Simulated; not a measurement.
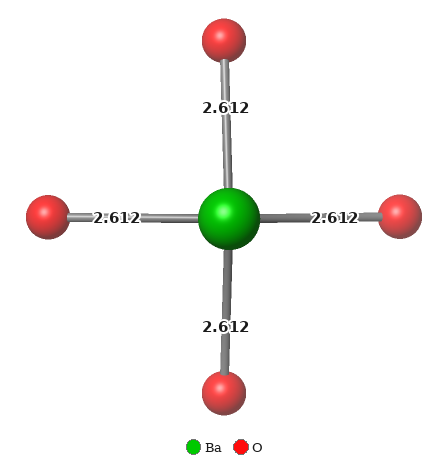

The surroundings of site Ba1 (at 0.000, 0.500, 0.272) in BaO in space group P4/nmm, with bond lengths in Å.

Source of the atomic positions: the input geometry of an electronic-structure calculation (not necessarily at equilibrium).

```
CELL_PARAMETERS angstrom
4.75922 0.00000 0.00000
0.00000 4.75922 0.00000
0.00000 0.00000 3.95136
ATOMIC_POSITIONS crystal
Ba 0.00000 0.50000 0.27246
Ba 0.50000 0.00000 0.72754
O 0.50000 0.50000 0.00000
O 0.00000 0.00000 0.00000
```

Bond valence s = exp((R0 − d)/b), R0 fitted to published crystal structures with b = 0.37 Å; R0 in Å: Ba2+–O 2.279.

Calculate the bond-valence sum of Ba1 from the bonds drawn.

Answer. 4 × 0.407 = 1.63 v.u., against a formal valence of 2: underbonded (bonds long for this ion) by 0.37.

And over the whole structure?

Answer.
```csv
site,"x, y, z",formal valence,bond-valence sum,difference
Ba1,"0.000, 0.500, 0.272",+2,1.71,-0.29
O1,"0.500, 0.500, 0.000",−2,1.71,-0.29
```

These sums include all anions within 5 Å. The global instability index (root mean square of the differences over all atoms) is 0.29 v.u.: above 0.2, which by the usual rule of thumb marks a strained structure, or a parameter that doesn't suit the bond. The cell was not relaxed for this table, and a volume that is off by a few per cent shifts all sums together.

The PBE single point behind this (16 atoms in its input) needed 6.5 s of wall time on 4 threads of Arm Neoverse N1, with a peak memory of 0.92 GiB. The command was `dft run input.yaml --threads 4 --pin off --max-ram 5120MiB --backend cpu --events-out ev --progress --plain --runs-dir out`. The host was shared, and the program was a development build.
